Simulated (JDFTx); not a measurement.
# AgAu (P-6m2) in JDFTx: convergence with smearing width

Aim: find how far smearing width must go before the results for AgAu settle, at PBEsol. This setting moves, with any that are tied to it; all else stays.

Everything below comes from runs of JDFTx 1.7.0 (patched build). Logs are shortened: lines on timing, memory, paths and dates and some standing lists are left out, and cuts for length are marked. The log counts tension as positive stress, the text compression.

## (1) The structure

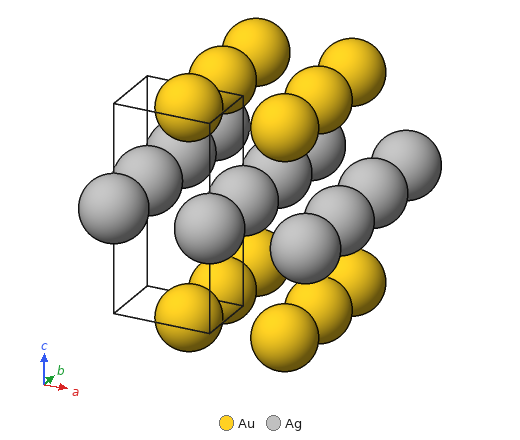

The structure, seen slightly off an axis (gold amber, silver light grey).

The cell comes from a database or a generator and needn't be the stable form of this composition.

## (2) With smearing width 0.3 eV

Contents of AgAu.in:

```
lattice \
    5.5466609953    -2.7733304977     0.0000000000 \
    0.0000000000     4.8035493281     0.0000000000 \
    0.0000000000     0.0000000000     8.8758641779
coords-type Lattice
ion Au     0.6666666667     0.3333333333     0.0000000000 1
ion Ag     0.0000000000     0.0000000000     0.5000000000 1

ion-species pseudo/Au.upf
ion-species pseudo/Ag.upf
elec-cutoff 41 328
elec-ex-corr gga-PBEsol
kpoint-folding 10 10 6
elec-smearing Cold 0.0055123983
elec-n-bands 26
electronic-SCF nIterations 100 energyDiffThreshold 1e-09
electronic-minimize nIterations 30 energyDiffThreshold 1e-7
forces-output-coords Cartesian

dump-name run.$VAR
dump End Ecomponents EigStats BandEigs Kpoints Forces Stress
```

Potentials or basis: PseudoDojo-SR-PBEsol-0.4-stringent with smoothed tails.

Launch:

```
$ jdftx -c 1 -i AgAu.in -o AgAu.out
```

Wall time 97 s (1 thread of Arm Neoverse V2, shared host); peak memory 0.23 GiB.

What came out:

```
Free energy            : -7765.0481 eV
Pressure               : -5.1 GPa
Band gap on the k mesh : none (metal or under the smearing width)
```

## (3) With smearing width 0.2 eV

AgAu.in: that of step 2 with these lines changed.

```diff
@@ -13,3 +13,3 @@
 kpoint-folding 10 10 6
-elec-smearing Cold 0.0055123983
+elec-smearing Cold 0.0036749322
 elec-n-bands 26
```

Potentials or basis: PseudoDojo-SR-PBEsol-0.4-stringent with smoothed tails.

Launch:

```
$ jdftx -c 1 -i AgAu.in -o AgAu.out
```

Run time: 94 s. Hardware: 1 thread of Arm Neoverse V2, shared host; peak memory 0.23 GiB.

Results:

```yaml
Free_energy: -7765.0487 eV
Pressure: -5.1 GPa
Band_gap_on_the_k_mesh: none (metal or under the smearing width)
```

## (4) With smearing width 0.15 eV

AgAu.in: that of step 3 with these lines changed.

```diff
@@ -13,3 +13,3 @@
 kpoint-folding 10 10 6
-elec-smearing Cold 0.0036749322
+elec-smearing Cold 0.0027561992
 elec-n-bands 26
```

Launch:

```
$ jdftx -c 1 -i AgAu.in -o AgAu.out
```

Run time: 94 s. Hardware: 1 thread of Arm Neoverse V2, shared host; peak memory 0.23 GiB.

Results:

```
Free energy            : -7765.0492 eV
Pressure               : -5.1 GPa
Band gap on the k mesh : none (metal or under the smearing width)
```

## (5) With smearing width 0.1 eV

AgAu.in: that of step 4 with these lines changed.

```diff
@@ -13,3 +13,3 @@
 kpoint-folding 10 10 6
-elec-smearing Cold 0.0027561992
+elec-smearing Cold 0.0018374661
 elec-n-bands 26
```

Launch:

```
$ jdftx -c 1 -i AgAu.in -o AgAu.out
```

Run time: 97 s. Hardware: 1 thread of Arm Neoverse V2, shared host; peak memory 0.23 GiB.

Results:

```yaml
Free_energy: -7765.0488 eV
Pressure: -5.1 GPa
Band_gap_on_the_k_mesh: none (metal or under the smearing width)
```

## (6) With smearing width 0.05 eV

AgAu.in: that of step 5 with these lines changed.

```diff
@@ -13,3 +13,3 @@
 kpoint-folding 10 10 6
-elec-smearing Cold 0.0018374661
+elec-smearing Cold 0.00091873305
 elec-n-bands 26
```

Potentials or basis: PseudoDojo-SR-PBEsol-0.4-stringent with smoothed tails.

Launch:

```
$ jdftx -c 1 -i AgAu.in -o AgAu.out
```

Run time: 100 s. Hardware: 1 thread of Arm Neoverse V2, shared host; peak memory 0.23 GiB.

The run converged. Its results:

| Quantity | Value |
| --- | --- |
| Free energy | -7765.0479 eV |
| Pressure | -5.1 GPa |
| Band gap on the k mesh | none (metal or under the smearing width) |

## (7) With smearing width 0.025 eV

AgAu.in: that of step 6 with these lines changed.

```diff
@@ -13,3 +13,3 @@
 kpoint-folding 10 10 6
-elec-smearing Cold 0.00091873305
+elec-smearing Cold 0.00045936653
 elec-n-bands 26
```

Launch:

```
$ jdftx -c 1 -i AgAu.in -o AgAu.out
```

Wall time 1.7 min (1 thread of Arm Neoverse V2, shared host); peak memory 0.23 GiB.

The run converged. Its results:

```yaml
Free_energy: -7765.0475 eV
Pressure: -5.1 GPa
Band_gap_on_the_k_mesh: none (metal or under the smearing width)
```

## (8) With smearing width 0.01 eV

AgAu.in: that of step 7 with these lines changed.

```diff
@@ -13,3 +13,3 @@
 kpoint-folding 10 10 6
-elec-smearing Cold 0.00045936653
+elec-smearing Cold 0.00018374661
 elec-n-bands 26
```

Potentials or basis: PseudoDojo-SR-PBEsol-0.4-stringent with smoothed tails.

Launch:

```
$ jdftx -c 1 -i AgAu.in -o AgAu.out
```

What it wrote:

```text
*************** JDFTx 1.7.0 (patched build) ***************

Input parsed successfully to the following command list (including defaults):
[... the input with its defaults ...]

---------- Setting up symmetries ----------

Found 24 point-group symmetries of the bravais lattice
Found 12 space-group symmetries with basis
Applied RMS atom displacement 1.60118e-10 bohrs to make symmetries exact.

---------- Initializing the Grid ----------
R =
[      5.54666     -2.77333            0  ]
[            0      4.80355            0  ]
[            0            0      8.87586  ]
unit cell volume = 236.486
G =
[    1.13279   0.654015         -0  ]
[          0    1.30803          0  ]
[          0         -0   0.707896  ]
Minimum fftbox size, Smin = [  48  48  76  ]
Chosen fftbox size, S = [  48  48  80  ]

---------- Initializing tighter grid for wavefunction operations ----------
R =
[      5.54666     -2.77333            0  ]
[            0      4.80355            0  ]
[            0            0      8.87586  ]
unit cell volume = 236.486
G =
[    1.13279   0.654015         -0  ]
[          0    1.30803          0  ]
[          0         -0   0.707896  ]
Minimum fftbox size, Smin = [  32  32  52  ]
Chosen fftbox size, S = [  32  32  54  ]

---------- Exchange Correlation functional ----------
Initalized PBEsol GGA exchange.
Initalized PBEsol GGA correlation.

---------- Setting up pseudopotentials ----------
Width of ionic core gaussian charges (only for fluid interactions / plotting) set to 0

Reading pseudopotential file 'pseudo/Au.upf':
  'Au' pseudopotential, 'PBESOL' functional
  Generated using ONCVPSP code by D. R. Hamann
  19 valence electrons, 4 orbitals, 7 projectors, 1001 radial grid points, with lMax = 3
    5S    l: 0   occupation:  2.0   eigenvalue: -3.985004
    5P    l: 1   occupation:  6.0   eigenvalue: -2.197789
    5D    l: 2   occupation: 10.0   eigenvalue: -0.253637
    6S    l: 0   occupation:  1.0   eigenvalue: -0.213166
  Core radius for overlap checks: 1.57 bohrs.

Reading pseudopotential file 'pseudo/Ag.upf':
  'Ag' pseudopotential, 'PBESOL' functional
  Generated using ONCVPSP code by D. R. Hamann
  19 valence electrons, 4 orbitals, 6 projectors, 1001 radial grid points, with lMax = 2
    4S    l: 0   occupation:  2.0   eigenvalue: -3.490036
    4P    l: 1   occupation:  6.0   eigenvalue: -2.150336
    4D    l: 2   occupation: 10.0   eigenvalue: -0.273895
    5S    l: 0   occupation:  1.0   eigenvalue: -0.162475
  Core radius for overlap checks: 1.53 bohrs.

Initialized 2 species with 2 total atoms.

Folded 1 k-points by 10x10x6 to 600 k-points.

---------- Setting up k-points, bands, fillings ----------
Adding inversion symmetry to k-mesh for non-inversion-symmetric unit cell.
Reduced to 56 k-points under symmetry.
Computing the number of bands and number of electrons
Calculating initial fillings.
nElectrons:  38.000000   nBands: 26   nStates: 56

----- Setting up reduced wavefunction bases (one per k-point) -----
average nbasis = 2965.255 , ideal nbasis = 2965.339

---------- Setting up ewald sum ----------
Optimum gaussian width for ewald sums = 2.197893 bohr.
Real space sum over 1521 unit cells with max indices [  6  6  4  ]
Reciprocal space sum over 2057 terms with max indices [  5  5  8  ]

---------- Allocating electronic variables ----------
Initializing wave functions:  linear combination of atomic orbitals
Note: number of bands (26) exceeds available atomic orbitals (20)
Au pseudo-atom occupations:   s ( 2 1 )  p ( 6 )  d ( 10 )
Ag pseudo-atom occupations:   s ( 2 1 )  p ( 6 )  d ( 10 )
	FillingsUpdate:  mu: +0.666664736  nElectrons: 38.000000
LCAOMinimize: Iter:   0  F: -285.3089776963317945  |grad|_K:  1.024e-03  alpha:  1.000e+00
	FillingsUpdate:  mu: +0.682208599  nElectrons: 38.000000
LCAOMinimize: Iter:   1  F: -285.3190872971004524  |grad|_K:  2.832e-04  alpha:  5.369e-01  linmin:  3.581e-02  cgtest: -1.645e-01
	FillingsUpdate:  mu: +0.680768613  nElectrons: 38.000000
[... 11 lines of inner loops ...]
LCAOMinimize: Iter:   6  F: -285.3195963545327345  |grad|_K:  1.388e-06  alpha:  5.377e-01  linmin: -2.706e-05  cgtest: -2.789e-04
	FillingsUpdate:  mu: +0.679677785  nElectrons: 38.000000
LCAOMinimize: Iter:   7  F: -285.3195963667664614  |grad|_K:  3.978e-07  alpha:  3.340e-01  linmin: -8.027e-05  cgtest:  5.487e-03
LCAOMinimize: Converged (|Delta F|<1.000000e-06 for 2 iters).

-------- Electronic minimization -----------
Will mix electronic density at each iteration.
	FillingsUpdate:  mu: +0.679677785  nElectrons: 38.000000
	FillingsUpdate:  mu: +0.668144295  nElectrons: 38.000000
SCF: Cycle:  0   F: -285.359588718566556   dF: -3.999e-02   |Residual|: 2.913e-02   |deigs|: 7.948e-02
	FillingsUpdate:  mu: +0.666568787  nElectrons: 38.000000
SCF: Cycle:  1   F: -285.360197706865222   dF: -6.090e-04   |Residual|: 1.502e-02   |deigs|: 5.630e-03
	FillingsUpdate:  mu: +0.666125754  nElectrons: 38.000000
SCF: Cycle:  2   F: -285.360219418959559   dF: -2.171e-05   |Residual|: 3.026e-03   |deigs|: 1.005e-03
	FillingsUpdate:  mu: +0.665915116  nElectrons: 38.000000
SCF: Cycle:  3   F: -285.360225238368855   dF: -5.819e-06   |Residual|: 1.089e-03   |deigs|: 3.771e-04
	FillingsUpdate:  mu: +0.665895623  nElectrons: 38.000000
SCF: Cycle:  4   F: -285.360225504902928   dF: -2.665e-07   |Residual|: 2.467e-04   |deigs|: 1.486e-04
	FillingsUpdate:  mu: +0.665893387  nElectrons: 38.000000
SCF: Cycle:  5   F: -285.360225554778651   dF: -4.988e-08   |Residual|: 6.823e-05   |deigs|: 9.645e-05
	FillingsUpdate:  mu: +0.665898621  nElectrons: 38.000000
SCF: Cycle:  6   F: -285.360225568626504   dF: -1.385e-08   |Residual|: 3.244e-05   |deigs|: 9.803e-05
	FillingsUpdate:  mu: +0.665897276  nElectrons: 38.000000
SCF: Cycle:  7   F: -285.360225572501008   dF: -3.875e-09   |Residual|: 1.239e-05   |deigs|: 1.050e-04
	FillingsUpdate:  mu: +0.665897092  nElectrons: 38.000000
SCF: Cycle:  8   F: -285.360225573611160   dF: -1.110e-09   |Residual|: 4.871e-06   |deigs|: 9.463e-05
	FillingsUpdate:  mu: +0.665897210  nElectrons: 38.000000
SCF: Cycle:  9   F: -285.360225574160381   dF: -5.492e-10   |Residual|: 7.606e-06   |deigs|: 2.069e-04
	FillingsUpdate:  mu: +0.665897232  nElectrons: 38.000000
SCF: Cycle: 10   F: -285.360225574243600   dF: -8.322e-11   |Residual|: 6.092e-06   |deigs|: 1.038e-04
SCF: Converged (|Delta E|<1.000000e-09 for 2 iters).

Setting wave functions to eigenvectors of Hamiltonian

# Stress tensor in Cartesian coordinates [Eh/a0^3]:
[  0.000201755            0            0  ]
[            0  0.000201755            0  ]
[            0            0  0.000117473  ]

# Ionic positions in lattice coordinates:
ion Au   0.666666666683333   0.333333333316667   0.000000000000000 1
ion Ag   0.000000000016667  -0.000000000016667   0.500000000000000 1

# Forces in Cartesian coordinates:
force Au   0.000000000000000  -0.000000000000000   0.000000000000000 1
force Ag   0.000000000000000  -0.000000000000000   0.000000000000000 1

# Energy components:
   Eewald =     -212.4106600505155598
       EH =       62.5585951078185971
     Eloc =     -200.0641609665144074
      Enl =        0.3334942053748388
      Exc =      -48.1157137389061731
 Exc_core =       16.9610308377210757
       KE =       95.3771938592272619
-------------------------------------
     Etot =     -285.3602207457943223
       TS =        0.0000048284492584
-------------------------------------
        F =     -285.3602255742436000

IonicMinimize: Iter:   0  F: -285.360225574243600  |grad|_K:  0.000e+00
IonicMinimize: Converged (|grad|_K<1.000000e-04).

#--- Lowdin population analysis ---
# oxidation-state Au +0.109
# oxidation-state Ag +0.156

Dumping 'run.eigStats' ...
	eMin: -3.210822 at state 0 ( [ +0.000000 +0.000000 +0.000000 ] spin 0 )
	HOMO: +0.662744 at state 14 ( [ +0.000000 +0.300000 +0.333333 ] spin 0 )
	mu  : +0.665897
	LUMO: +0.665846 at state 38 ( [ +0.100000 +0.400000 +0.333333 ] spin 0 )
	eMax: +1.338267 at state 4 ( [ +0.000000 +0.100000 +0.000000 ] spin 0 )
	HOMO-LUMO gap: +0.003102
	Optical gap  : +0.067340 at state 21 ( [ +0.000000 +0.500000 +0.166667 ] spin 0 )
Done!
```

Run time: 100 s. Hardware: 1 thread of Arm Neoverse V2, shared host; peak memory 0.23 GiB.

What came out:

- Free energy: -7765.0473 eV
- Pressure: -5.1 GPa
- Band gap on the k mesh: none (metal or under the smearing width)

## (9) The series at a glance

```tsv
smearing width	energy less the tightest run, at zero smearing (meV/atom)	pressure (GPa)	SCF cycles	CPU time (s)	peak memory (GiB)
0.3 eV	-0.40	-5.12	11	97	0.23
0.2 eV	-0.67	-5.07	11	94	0.23
0.15 eV	-0.92	-5.09	11	94	0.23
0.1 eV	-0.75	-5.11	11	97	0.23
0.05 eV	-0.30	-5.10	11	100	0.23
0.025 eV	-0.10	-5.11	11	100	0.23
0.01 eV	0.00	-5.11	11	100	0.23
```

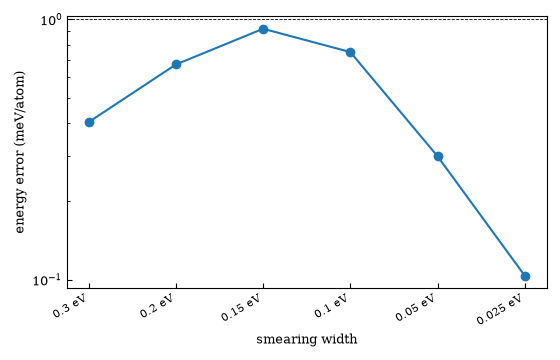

Size of the energy error against the tightest run, which is left out; errors under 0.01 meV/atom are drawn at 0.01, and the dashed line marks 1 meV/atom.

Against the tightest run, the energy stays within 1 meV/atom from 0.3 eV on; the pressure stays within 0.1 GPa from 0.3 eV on. Narrower smearing needs a denser k mesh, so at a fixed mesh the narrowest width isn't the most accurate. The tightest run that finished is the yardstick and may itself not be fully converged.
